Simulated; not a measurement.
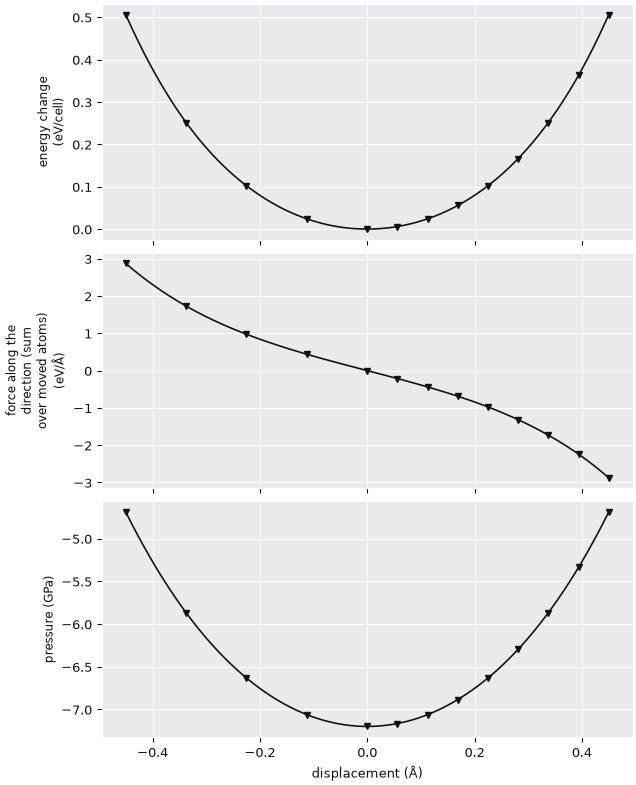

Plotted: energy change, force along the direction (sum over moved atoms) and pressure against displacement for Ag, space group Im-3m (No. 229).

Cell as given: a = 5.735 Å, b = 5.735 Å, c = 5.735 Å, α = 109.47°, β = 109.47°, γ = 109.47°; 8 atoms.

Method: one atom of a crystal moved along a line, all else fixed, by plane-wave density functional theory with PAW datasets, free energies less that of the undisturbed cell, pressure positive in compression; scalar-relativistic. Level: PBEsol, no spin polarisation.

wave cutoff 420 eV; k mesh 10×10×10; occupations Gaussian; smearing width 0.15 eV; k shift (0, 0, 0) (mesh steps); start as given; moved atom 1; direction (0.5774, 0.5774, 0.5774) (Cartesian unit vector).

The points at displacement −0.3375, −0.1125, 0.225 and 0.45 follow from computed ones by symmetry.

Tabulate the plotted points.

```
displacement (Å)  energy change (eV/cell)  force along the direction (sum over moved atoms) (eV/Å)  pressure (GPa)
         -0.4500                   0.5058                                                     2.87          -4.690
         -0.3375                   0.2515                                                     1.73          -5.868
         -0.2250                   0.1022                                                     0.97          -6.632
         -0.1125                   0.0242                                                     0.44          -7.061
          0.0000                   0.0000                                                     0.00          -7.199
          0.0563                   0.0060                                                    -0.21          -7.165
          0.1125                   0.0242                                                    -0.44          -7.061
          0.1688                   0.0557                                                    -0.69          -6.884
          0.2250                   0.1022                                                    -0.97          -6.632
          0.2813                   0.1663                                                    -1.32          -6.296
          0.3375                   0.2515                                                    -1.73          -5.868
          0.3938                   0.3627                                                    -2.24          -5.337
          0.4500                   0.5058                                                    -2.87          -4.690
```

Caveats: reference crystal is not relaxed.

Time and hardware: 9 of the runs behind this (PBEsol single point; inputs of 8 atoms) took 14 to 54 s of wall time each (median 37 s), on 2 threads of Arm Neoverse V2 or virtual AMD Turin (Zen 5). Launch command: `dft run input.yaml --threads 2 --pin off --max-ram 5120MiB --backend cpu --events-out ev --progress --plain --runs-dir out`. The hosts were shared with other jobs. The program was a development build.
